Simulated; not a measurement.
**YN: densities and their changes**

Space group P6_3/mmc; the calculation finds a residual pressure of about −8 GPa at this fixed cell. The cell comes from a database of computed structures, not from a measurement.

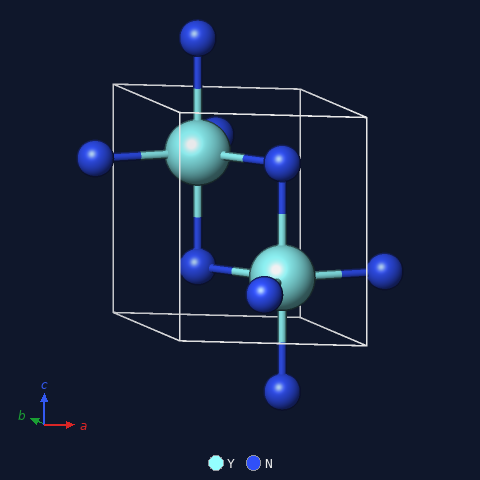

The conventional cell.

```
Y N
1.0
     4.03987    0.00000    0.00000
    -2.01994    3.49863    0.00000
     0.00000    0.00000    4.92983
Y N
2 2
Direct
  0.33333 0.66667 0.75000
  0.66667 0.33333 0.25000
  0.33333 0.66667 0.25000
  0.66667 0.33333 0.75000
```

Method: DFT LDA, scalar-relativistic, plane waves, PAW.

Core electrons are frozen (PAW), so the maps are meaningful between the atoms, not at the nuclei.

### 1. Bonding charge

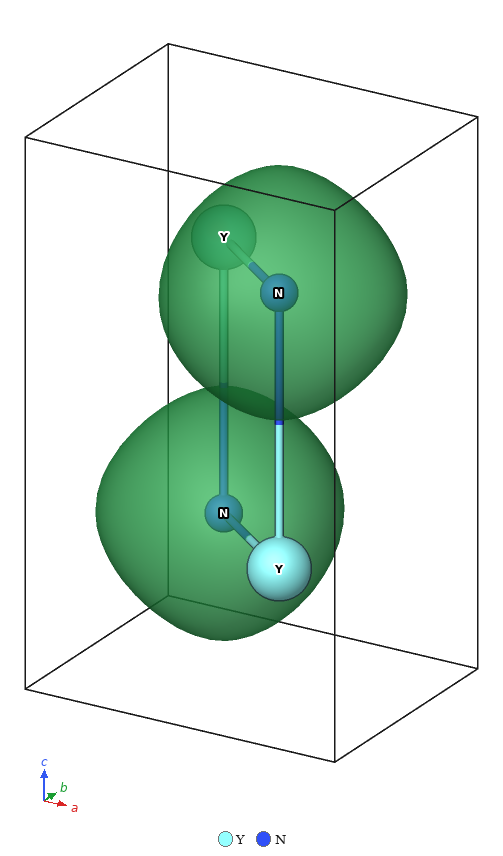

Density of the crystal less the sum of free-atom densities: green surfaces at +0.06, none at −0.06 e/Å³, in the conventional cell seen slightly off an axis (the regions close to the nuclei are left out). Cores are masked to 1.0 Å (Y) and 0.6 Å (N).

What does the deformation density say about the bonding?

Answer. N–Y (2.33 Å): Δρ is +0.05 e/Å³ at the midpoint (close to a masked core, so read it with care). Y–Y (3.39 Å): Δρ is −0.02 e/Å³ at the midpoint. Over the whole cell, outside the masked cores, the largest gain, 0.13 e/Å³, lies 0.7 Å from a nitrogen nucleus, and the largest loss, 0.05 e/Å³, lies 1.3 Å from an yttrium nucleus. In all about 0.33 e an atom is rearranged against the free atoms. Bader charges: Y +1.86 and N −1.86 e.

### 2. States by energy

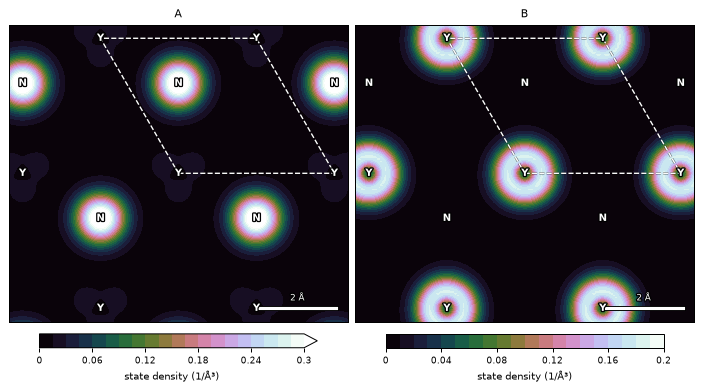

YN: densities of the states in two energy windows, on the (001) plane of the conventional cell.

The windows, about the valence-band maximum, are −21.4 to −20.4 eV and −12.4 to −11.0 eV. Which panel shows which?

Answer. Panel A: −12.4 to −11.0 eV, a separate group of bands, mainly N 2s (70 %) and Y 4d (15 %).
Panel B: −21.4 to −20.4 eV, a separate group of bands (semicore or deep states), mainly Y 4p (95 %).
The characters are Löwdin shares on a minimal set of atomic orbitals.

### 3. Change of volume

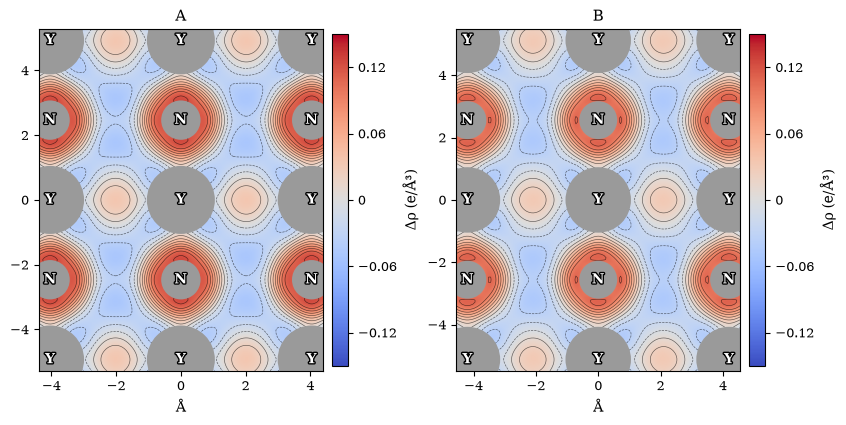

YN: deformation density on the (010) plane of the conventional cell at two volumes, with the same fractional coordinates and one colour scale. Grey discs cover the cores.

How do the two volumes compare, and how does the bonding charge respond?

Answer. B is the larger cell: B has 112 % of the volume of A.
The pressure is −8 GPa in A and −18 GPa in B.
Bader charges in A: Y +1.86 and N −1.86 e; in B: Y +1.89 and N −1.89 e.
The rearranged charge is 0.33 e an atom in A and 0.33 e in B.

### 4. Moving an atom

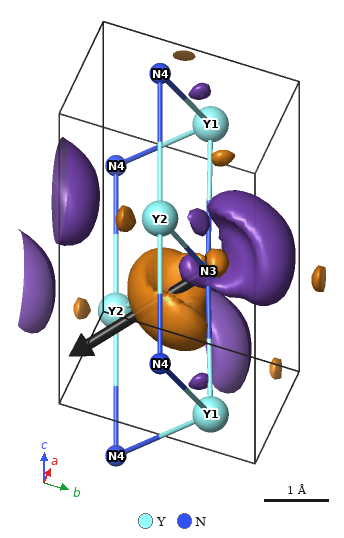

N3 was moved by 0.05 Å roughly along [−2 −2 −1] in the axes of the cell drawn (arrow, not to scale). Change of the density less the rigid motion of the neutral atom's own density: orange surfaces at +0.006 and purple ones at −0.006 e/Å³, in the cell of the calculation (origin moved) seen at an oblique angle.

How do the electrons respond beyond following the atom?

Answer. About 0.05 e is rearranged in the cell. Outside the cores the largest gain, 0.015 e/Å³, lies 0.9 Å from a nitrogen nucleus and 1.5 Å from an yttrium one, and the largest loss lies there too, on other sides.

What restoring force does the calculation give for this move?

Answer. The force on it changes by 0.35 eV/Å along the move, against it: a stiffness of about 6.9 eV/Å² for this sublattice shift.

### 5. Putting it together

Charge passes from Y (Pauling electronegativity 1.22) to N (3.04), the direction that the scale predicts; the Bader charges fall short of whole formal charges, as they usually do. The two pressures give a mean stiffness −ΔP/Δln V of about 88 GPa over this range, with the atoms held at their fractional positions.

Time and hardware: 4 timed runs behind this (inputs of 4 atoms) needed 7 s to 2 min of wall time each, on one thread of Arm Neoverse N1. Launch command: `dft run input.yaml --threads 1 --pin off --max-ram 2560MiB --backend cpu --events-out ev --progress --plain --runs-dir out`. The hosts were shared, and the program was a development build.
